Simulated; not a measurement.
**TiSe: stress in a strained cell**

Aim: deform TiSe (equal xx and yy strain of -2 %) and compute stress, forces and field gradients with LAPW, PAW and all-electron datasets made for the crystal.

Computed with an electronic-structure code (DFT PBEsol, scalar-relativistic, unless a step's input says otherwise).

### 1 The starting structure

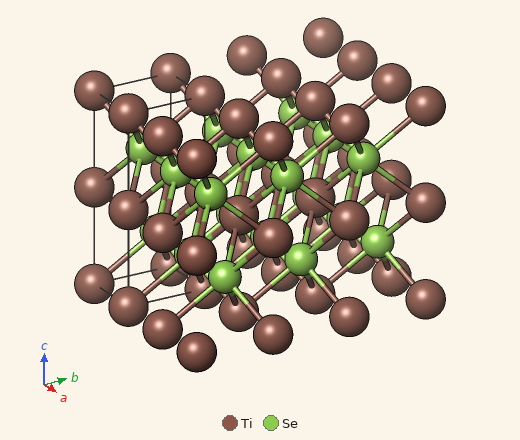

The starting structure, seen slightly off an axis (titanium brown, selenium green). 3×3×1 cells are drawn. Atoms on the faces are drawn again on the opposite ones.

Coordinates:

```cif
data_structure
_symmetry_space_group_name_H-M 'P6_3/mmc'
_symmetry_Int_Tables_number 194
_cell_length_a 3.5590
_cell_length_b 3.5590
_cell_length_c 6.2200
_cell_angle_alpha 90.000
_cell_angle_beta 90.000
_cell_angle_gamma 120.000
_cell_volume 68.23
loop_
_atom_site_label
_atom_site_type_symbol
_atom_site_symmetry_multiplicity
_atom_site_Wyckoff_symbol
_atom_site_fract_x
_atom_site_fract_y
_atom_site_fract_z
_atom_site_occupancy
Ti1 Ti 2 a 0.00000 0.00000 0.00000 1
Se1 Se 2 c 0.33333 0.66667 0.25000 1
```

The file gives the conventional cell by its symmetry; the runs use the cell typed in the input.

Atoms are numbered in the order of the input: Ti1, Ti2, Se3, Se4.

### 2 The deformed structure

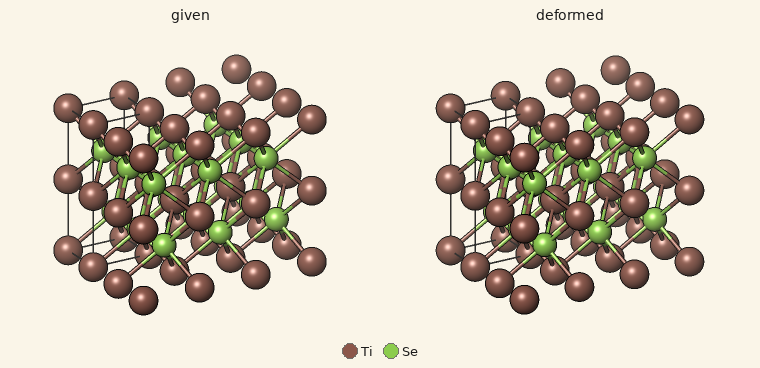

Given and deformed, at one scale.

Space group P6_3/mmc before, P6_3/mmc after.

### 3 Full-potential LAPW

Input file input.yaml:

```yaml
crystal:
  lattice:
    - [3.4878181277, 0.0, 0.0]
    - [-1.7439090639, 3.0205391024, 0.0]
    - [0.0, 0.0, 6.22]
  atoms:
    - { symbol: Ti, position: [0.0, 0.0, 0.0] }
    - { symbol: Ti, position: [0.0, 0.0, 0.5] }
    - { symbol: Se, position: [0.3333333333, 0.6666666667, 0.25] }
    - { symbol: Se, position: [0.6666666667, 0.3333333333, 0.75] }
kpoints:
  mp_grid: { grid: [11, 11, 6] }
  band_path:
    path:
      - [0.0, 0.0, 0.0]
      - [0.5, 0.0, 0.0]
      - [0.3333333333, 0.3333333333, 0.0]
      - [0.0, 0.0, 0.0]
      - [0.0, 0.0, 0.5]
      - [0.5, 0.0, 0.5]
      - [0.3333333333, 0.3333333333, 0.5]
      - [0.0, 0.0, 0.5]
      - [0.5, 0.0, 0.5]
    npoints: 5
scf:
  occupations: { method: fermi_dirac, width: 0.05 }
hamiltonian:
  xc: pbesol
  pseudopotentials: { kind: all_electron, lapw: { basis_error: 0.0005 } }
output:
  forces: true
  stress: true
  eigenvalues: true
```

Started as:

```
$ dft run input.yaml --threads 1 --pin off --max-ram 4096MiB --backend cpu --events-out ev --progress --plain --runs-dir out
```

What it wrote, shortened:

```text
LAPW: plane waves up to 8.844 Å⁻¹, error target 5.0e-4 eV per atom; small_component_spin mean_spin; Ti in spheres of 1.280 Å, 18 of its electrons in bands, Dirac shells []; Se in spheres of 1.264 Å, 24 of its electrons in bands, Dirac shells []
[...]
Pseudopotentials: kind: all_electron
Pseudopotential: Ti, LAPW, valence charge 18, Koelling and Harmon's equation, gaussian nucleus
Pseudopotential: Se, LAPW, valence charge 24, Koelling and Harmon's equation, gaussian nucleus
Functional definition: PBEsol
[...]
Crystal: 4 atoms, lattice volume = 65.528 Å³
Basis set: ecut = 298.0240058733539 eV, 737 PW (Γ), exchange–correlation at level 2
Bands: 51, of which v1, the nominal top of the filled ones, is band 42 counted from 1 (41 counted from 0)
Symmetry: 24 space group operations
Space group: P63/mmc (ITA 194), of the structure as read, at distance tolerance 4.0e-5 Å
k-points: 64 of 726
[...]
SCF iter   1: F=—  HF=-178581.513851 eV  |F-HF|=—  |Δ(HF+E_count)|=         —  Δρ=1.80e-2  dr2=2.44e-1  ethr=2.88e-4  ⟨swp⟩=2.8  Hψ=21006  notcnv=0
[...]
the basis was enlarged: its passes take 313.5 KiB over the memory plan, 1 of 1 planned eigensolver slots
[...]
SCF iter  10: F=-178581.376313 eV  HF=-178581.376313 eV  |F-HF|=4.55e-8  |Δ(HF+E_count)|=   4.38e-8  Δρ=6.57e-6  dr2=4.27e-8  ethr=2.92e-10  ⟨swp⟩=2.0  Hψ=9922  notcnv=0
[...]
NSCF: frozen V_eff on 41 k-points
SCF converged after 10 iterations
Free energy (F): -178581.376313 eV
[...]
E sigma→0 (E₀):  -178581.360997 eV
Entropy (-TS):   -0.030632 eV (-7.658 meV/atom)
Fermi energy:    15.917615 eV
[...]
--- Forces (eV/Å), atoms counted from 1 ---
  atom   1  Ti    -0.00000000     0.00000000     0.00000000
  atom   2  Ti    -0.00000000    -0.00000000    -0.00000000
  atom   3  Se    -0.00000000     0.00000000     0.00000000
  atom   4  Se     0.00000000    -0.00000000     0.00000000
[...]
--- Stress (GPa, compression-positive) ---
        0.361056      -0.000000       0.000000
       -0.000000       0.361056       0.000000
        0.000000       0.000000      11.502381
  P = ⅓ Tr σ = 4.0748 GPa (40.748 kbar)
--- Band table (eV; the first three rows and the last of 64) ---
[...]
```

Wall time 34 s (1 thread of AMD EPYC 9R45 (Zen 5), shared host); peak memory 0.76 GiB.

Result: pressure 4.07 GPa; no gap.

### 4 PAW with frozen cores

Input file input.yaml:

```yaml
crystal:
  lattice:
    - [3.4878181277, 0.0, 0.0]
    - [-1.7439090639, 3.0205391024, 0.0]
    - [0.0, 0.0, 6.22]
  atoms:
    - { symbol: Ti, position: [0.0, 0.0, 0.0] }
    - { symbol: Ti, position: [0.0, 0.0, 0.5] }
    - { symbol: Se, position: [0.3333333333, 0.6666666667, 0.25] }
    - { symbol: Se, position: [0.6666666667, 0.3333333333, 0.75] }
kpoints:
  mp_grid: { grid: [11, 11, 6] }
scf:
  occupations: { method: fermi_dirac, width: 0.05 }
hamiltonian:
  xc: pbesol
  pseudopotentials: { kind: paw }
output:
  forces: true
  stress: true
  eigenvalues: true
  efg: { contact_densities: true }
  write_density: true
  write_potential: true
  elf: true
  volumetric_format: npy
```

Started as:

```
$ dft run input.yaml --threads 1 --pin off --max-ram 4096MiB --backend cpu --events-out ev --progress --plain --runs-dir out
```

What it wrote, shortened:

```text
[...]
Pseudopotentials: kind: paw
Pseudopotential: Ti, paw, valence charge 12, recommended cutoff 420 eV (normal)
Pseudopotential: Se, paw, valence charge 16, recommended cutoff 420 eV (normal)
[... 1 set-up line as earlier in the session ...]
[...]
Crystal: 4 atoms, lattice volume = 65.528 Å³
Basis set: ecut = 420 eV, 1287 PW (Γ), exchange–correlation on 48×48×90 points (8 copies of the dense FFT grid, shifted against one another)
Bands: 34, of which v1, the nominal top of the filled ones, is band 28 counted from 1 (27 counted from 0)
[... 2 set-up lines as earlier in the session ...]
k-points: 64 of 726
[...]
SCF iter   1: F=—  HF=-15800.822361 eV  |F-HF|=—  |Δ(HF+E_count)|=         —  Δρ=6.41e-3  dr2=2.40e-2  ethr=1.77e-3  ⟨swp⟩=5.5  Hψ=8294  notcnv=0
[...]
--- Stress (GPa, compression-positive) ---
        0.362840      -0.000000       0.000000
       -0.000000       0.362840       0.000000
        0.000000       0.000000      11.514866
  P = ⅓ Tr σ = 4.0802 GPa (40.802 kbar)
--- PAW observables at the nuclei: V_zz in 10²¹ V/m², potentials from the cell's mean, atoms counted from 1 ---
  atom   1  Ti V_zz =    -2.743101   η = 0.0000   by run symmetry: allowed
            electrostatic potential = -2532.516101 V   contact ρ = 56632.776436 e/Å³
  atom   2  Ti V_zz =    -2.743101   η = 0.0000   by run symmetry: allowed
            electrostatic potential = -2532.516101 V   contact ρ = 56632.776436 e/Å³
  atom   3  Se V_zz =    +1.418513   η = 0.0000   by run symmetry: allowed
            electrostatic potential = -4715.374725 V   contact ρ = 262382.918020 e/Å³
  atom   4  Se V_zz =    +1.418513   η = 0.0000   by run symmetry: allowed
            electrostatic potential = -4715.374725 V   contact ρ = 262382.918020 e/Å³
--- Band table (eV; the first three rows and the last of 64) ---
[...]
```

It took 4.9 s on 1 thread of AMD EPYC 9R45 (Zen 5), shared host; peak memory 0.53 GiB.

Read from it: pressure 4.08 GPa; no gap; Vzz Ti1 -2.74 (η = 0.00), Se3 1.42 (η = 0.00) (10²¹ V/m²).

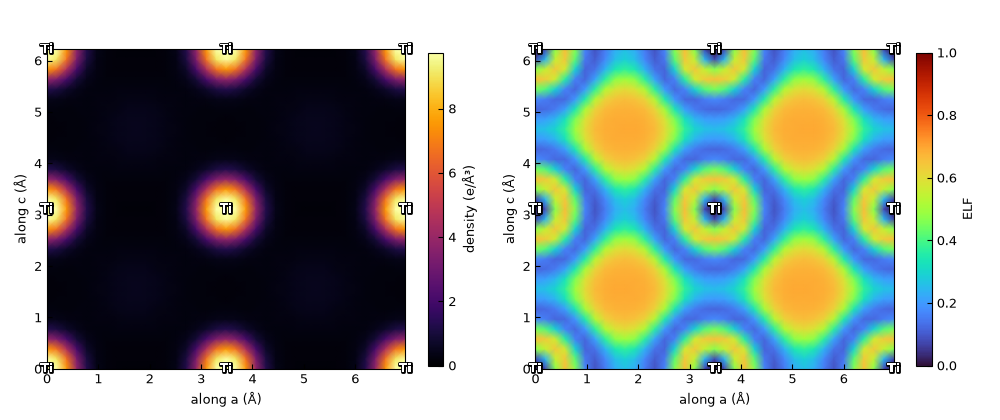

Density (left) and ELF (right) in a lattice plane of the grid's cell (edges 3.49 and 6.22 Å, at 0.000 of the third edge), which holds Ti. Only atoms in the plane are labelled. Both are smooth fields of the valence electrons: close to the nuclei they are not physical.

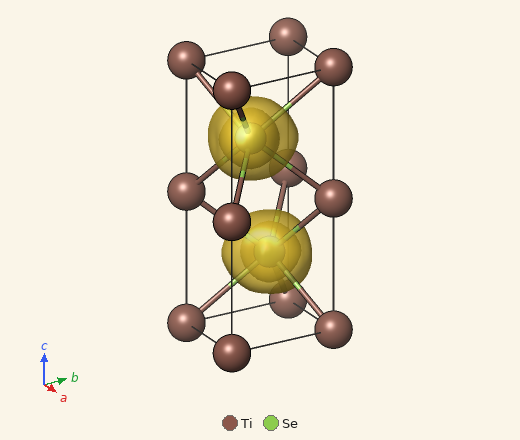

Surface of ELF = 0.74, drawn in one cell.

Maxima of ELF outside the ion cores: 0.80 in the shell around Se, 0.8 Å from Se.

### 5 All-electron PAW on datasets made for the crystal

Edit input.yaml of step 4 so:

```diff
@@ -16,3 +16,3 @@
   xc: pbesol
-  pseudopotentials: { kind: paw }
+  pseudopotentials: { kind: all_electron, datasets: crystal }
 output:
@@ -22,5 +22 @@
   efg: { contact_densities: true }
-  write_density: true
-  write_potential: true
-  elf: true
-  volumetric_format: npy
```

Started as:

```
$ dft run input.yaml --threads 1 --pin off --max-ram 4096MiB --backend cpu --events-out ev --progress --plain --runs-dir out
```

What it wrote:

```text
hamiltonian.pseudopotentials.datasets: crystal makes datasets for this crystal and solves the spheres of its atoms anew in each pass: cutoff 260.0 eV, the density's 1040.0 eV; for an error of 0.50 meV an atom under PBE, 2.0 meV for the cell; an energy difference from a run of another recipe may be off by several times the error for the cell, under r2SCAN by more, where some 0.1 meV an atom stays at smaller errors; Ti in spheres of 1.376 Å, 4 of its electrons in bands, 8 on its site; Se in spheres of 1.164 Å, 6 of its electrons in bands, 10 on its site; only band paths and densities of states list, in semicore columns, the levels of the semicore shells that are solved separately: 3s of Ti, 3p of Ti, 3d of Se
band count auto-derived: 21 (N_el = 20.0; filled up to band 10; 14 by the electrons, moments and atoms)
Engine: dft
[... 1 set-up line as earlier in the session ...]
Pseudopotential: Ti, paw, valence charge 12, recommended cutoff 260 eV (normal), Koelling and Harmon's equation, gaussian nucleus
Pseudopotential: Se, paw, valence charge 16, recommended cutoff 260 eV (normal), Koelling and Harmon's equation, gaussian nucleus
[... 1 set-up line as earlier in the session ...]
  exchange = pbesol_x
  correlation = pbesol_c
Crystal: 4 atoms, lattice volume = 65.528 Å³
Basis set: ecut = 260 eV, 635 PW (Γ), exchange–correlation on 40×40×72 points (8 copies of the dense FFT grid, shifted against one another)
Bands: 21, of which v1, the nominal top of the filled ones, is band 10 counted from 1 (9 counted from 0)
[... 2 set-up lines as earlier in the session ...]
k-points: 64 of 726
Non-local potential: Ti, projectors of the file, l = 0: 1, l = 1: 1, l = 2: 2
Non-local potential: Se, projectors of the file, l = 0: 1, l = 1: 1
PAW form: soft (Blöchl's): semilocal exchange-correlation on the pseudo side does not see the compensation charge
PAW one-centre angular grid: Ti, 590 points (default); XC on its mesh's 1951 points in the sphere
PAW one-centre angular grid: Se, 110 points (default); XC on its mesh's 1847 points in the sphere
Initial density: superposition of atomic densities (neutral atoms: chi_scale 0, normalization atom)
Initial wavefunctions: pseudopotential atomic-orbital guess
Functional: x = pbesol(κ = 0.804, μ = 0.12345679012345678), c = pbesol(β = 0.046)
iter 1 solved again at ethr=1.87e-3 eV; its pass at ethr=1.00e-1 eV (dr2=3.74e-1 eV) is discarded
SCF iter   1: F=—  HF=-178581.374447 eV  |F-HF|=—  |Δ(HF+E_count)|=         —  Δρ=2.59e-2  dr2=4.00e-1  ethr=1.87e-3  ⟨swp⟩=3.4  Hψ=8561  notcnv=0
preconditioner: auto → Kerker (q_TF=auto, 2.239 Å⁻¹)  [metal: Δε(μ)=0.016 eV  Ē_g=9.245 eV  σ=0.050 eV  W_gap=0.08  n_scr=10 (ndim 8)  ℏωp=20.5 eV  f_vac=0.000  D(μ)=3.65/eV (n_scr^D=36)]
SCF iter   2: F=—  HF=-178581.410377 eV  |F-HF|=—  |Δ(HF+E_count)|=   3.59e-2  Δρ=1.41e-2  dr2=1.35e-1  ethr=1.87e-3  ⟨swp⟩=3.1  Hψ=2922  notcnv=0  defer=2
SCF iter   3: F=—  HF=-178581.380369 eV  |F-HF|=—  |Δ(HF+E_count)|=   3.00e-2  Δρ=5.53e-3  dr2=2.04e-2  ethr=6.73e-4  ⟨swp⟩=3.2  Hψ=2874  notcnv=0  defer=5
SCF iter   4: F=—  HF=-178581.376296 eV  |F-HF|=—  |Δ(HF+E_count)|=   4.07e-3  Δρ=2.30e-3  dr2=3.91e-3  ethr=1.02e-4  ⟨swp⟩=2.7  Hψ=3545  notcnv=0  defer=7
iter 5 solved again at ethr=1.67e-6 eV; its pass at ethr=1.96e-5 eV (dr2=3.34e-4 eV) is discarded
SCF iter   5: F=—  HF=-178581.376685 eV  |F-HF|=—  |Δ(HF+E_count)|=   3.90e-4  Δρ=5.86e-4  dr2=3.31e-4  ethr=1.67e-6  ⟨swp⟩=3.0  Hψ=5092  notcnv=0  defer=2
SCF iter   6: F=—  HF=-178581.376670 eV  |F-HF|=—  |Δ(HF+E_count)|=   1.53e-5  Δρ=2.24e-4  dr2=4.91e-5  ethr=1.66e-6  ⟨swp⟩=2.0  Hψ=2064  notcnv=0  defer=2
SCF iter   7: F=—  HF=-178581.376665 eV  |F-HF|=—  |Δ(HF+E_count)|=   4.68e-6  Δρ=6.78e-5  dr2=3.54e-6  ethr=2.46e-7  ⟨swp⟩=3.2  Hψ=2327  notcnv=0  defer=2
SCF iter   8: F=—  HF=-178581.376665 eV  |F-HF|=—  |Δ(HF+E_count)|=   4.03e-8  Δρ=2.82e-5  dr2=6.73e-7  ethr=1.77e-8  ⟨swp⟩=2.8  Hψ=2172  notcnv=0  defer=2
SCF iter   9: F=-178581.376665 eV  HF=-178581.376665 eV  |F-HF|=5.41e-9  |Δ(HF+E_count)|=   2.01e-7  Δρ=3.46e-6  dr2=8.37e-9  ethr=3.37e-9  ⟨swp⟩=3.0  Hψ=2299  notcnv=0  defer=2
SCF 1 converged in 9 iterations: F = -178581.376663 eV  dr2 = 8.37e-9
  Residual-converged pass: ⟨swp⟩=4.5  Hψ=3338  notcnv=0  max |occ|·‖R‖ = 6.6e-6 eV (tolerance 6.7e-6 eV)  dr2=1.03e-8  dr2_onsite=8.87e-9  max |Δocc| = 3.1e-9
SCF converged after 9 iterations
Free energy (F): -178581.376663 eV
Harris-Foulkes:  -178581.376663 eV  (|F-HF|=5.41e-9)
Internal energy: -178581.346031 eV  (E = F + TS)
E sigma→0 (E₀):  -178581.361347 eV
Entropy (-TS):   -0.030632 eV (-7.658 meV/atom)
Past the cutoff: the bands carry plane waves up to 1.75 times it, of which those up to 1.5 times it add -0.000147 eV an atom, each by itself; the spheres take 0.000076 eV an atom off the energy for waves past 1.75 times it
By the cutoff:   a pressure is off by up to 0.006 GPa (1.2 times the spheres' own share and the shells' term, over an atom's volume, and 0.004 GPa: a bound that held against runs at twice the plane waves)
Past the cutoffs: a stress includes 0.0022 GPa for waves and charges beyond them, in addition to the slope of what the spheres take
In the spheres:  the bands' charges fall short by 3.3e-7 e at most (sound up to 1e-3), those of shells solved beside the bands by 4.2e-7 e (sound up to 5e-4)
Fermi energy:    15.917676 eV
--- Per-component energies (eV) ---
  The terms above E_closure are by the made datasets' own strengths, without shells solved beside the bands.
--- Forces (eV/Å), atoms counted from 1 ---
  atom   1  Ti     0.00000000     0.00000000    -0.00000000
  atom   2  Ti    -0.00000000    -0.00000000     0.00000000
  atom   3  Se     0.00000000     0.00000000     0.00000000
  atom   4  Se    -0.00000000    -0.00000000     0.00000000
  max |Σ_I F_I| component: 3.94e-31 eV/Å
--- Stress (GPa, compression-positive) ---
        0.361024      -0.000000       0.000000
       -0.000000       0.361024       0.000000
        0.000000       0.000000      11.501213
  P = ⅓ Tr σ = 4.0744 GPa (40.744 kbar)
  It holds what live shells' own plane waves past their cutoff add
--- PAW observables at the nuclei: V_zz in 10²¹ V/m², potentials from the cell's mean, atoms counted from 1 ---
  atom   1  Ti V_zz =    -2.722830   η = 0.0000   by run symmetry: allowed
            electrostatic potential = -2531.114491 V   contact ρ = 56679.705618 e/Å³
  atom   2  Ti V_zz =    -2.722830   η = 0.0000   by run symmetry: allowed
            electrostatic potential = -2531.114491 V   contact ρ = 56679.705618 e/Å³
  atom   3  Se V_zz =    +1.445983   η = 0.0000   by run symmetry: allowed
            electrostatic potential = -4713.688259 V   contact ρ = 262450.889822 e/Å³
  atom   4  Se V_zz =    +1.445983   η = 0.0000   by run symmetry: allowed
            electrostatic potential = -4713.688259 V   contact ρ = 262450.889822 e/Å³
--- Band table (eV; the first three rows and the last of 64) ---
  k-point 0: bands = ["-0.1235", "1.3478", "8.0967", "11.7544", "11.7544", "13.5437", "13.9096", "14.4354", "14.4354", "15.5051", "15.5051", "15.5173", "15.5173", "17.1600", "17.1600", "18.2887", "19.4384", "19.7058", "20.1649"]
  k-point 1: bands = ["-0.0449", "1.2186", "8.3675", "11.8493", "11.8493", "12.6285", "13.9280", "13.9280", "14.5820", "15.5879", "15.5879", "16.0092", "16.0092", "17.1377", "17.1377", "17.7815", "19.8778", "19.9366", "19.9366"]
  k-point 2: bands = ["0.1800", "0.8980", "9.1075", "11.3942", "12.1309", "12.1309", "13.2060", "13.2060", "15.3020", "15.7879", "15.7879", "16.3124", "16.3124", "16.9275", "17.5302", "17.5302", "19.3101", "19.3101", "20.5767"]
  k-point 63: bands = ["1.7183", "1.7183", "9.3790", "9.3790", "10.3526", "10.3526", "11.1317", "11.1317", "15.5191", "15.5191", "16.9011", "16.9011", "17.4052", "17.4052", "17.7271", "17.7271", "19.9785", "19.9785", "21.1942"]
```

It took 11 s on 1 thread of AMD EPYC 9R45 (Zen 5), shared host; peak memory 0.76 GiB.

In short: pressure 4.07 GPa; no gap; Vzz Ti1 -2.72 (η = 0.00), Se3 1.45 (η = 0.00) (10²¹ V/m²).

### 6 Side by side

Stress (GPa, compression positive):

```tsv
method	xx	yy	zz	yz	xz	xy
LAPW	0.36	0.36	11.50	0.00	0.00	0.00
PAW	0.36	0.36	11.51	0.00	0.00	0.00
crystal datasets	0.36	0.36	11.50	0.00	0.00	0.00
```

| method | pressure (GPa) | Vzz Ti1 (10²¹ V/m²) | Vzz Se3 (10²¹ V/m²) | SCF cycles, by the record's count |
| --- | --- | --- | --- | --- |
| LAPW | 4.07 | – | – | 10 |
| PAW | 4.08 | -2.74 | 1.42 | 7 |
| crystal datasets | 4.07 | -2.72 | 1.45 | 9 |

### 7 What came out

| quantity | value |
| --- | --- |
| pressure | LAPW 4.07, PAW 4.08, crystal datasets 4.07 GPa |
| largest shear or deviatoric stress (LAPW) | 7.43 GPa |

In words: The largest part of the stress beyond the pressure is 7.43 GPa in size, in the zz component; the atoms are carried along and not relaxed. No run of the undeformed cell stands beside it, so pressure and stress hold what the given cell had before the change, as far as its symmetry allows. PAW: stress within 0.02 GPa of LAPW. Crystal datasets: stress within 0.01 GPa of LAPW.
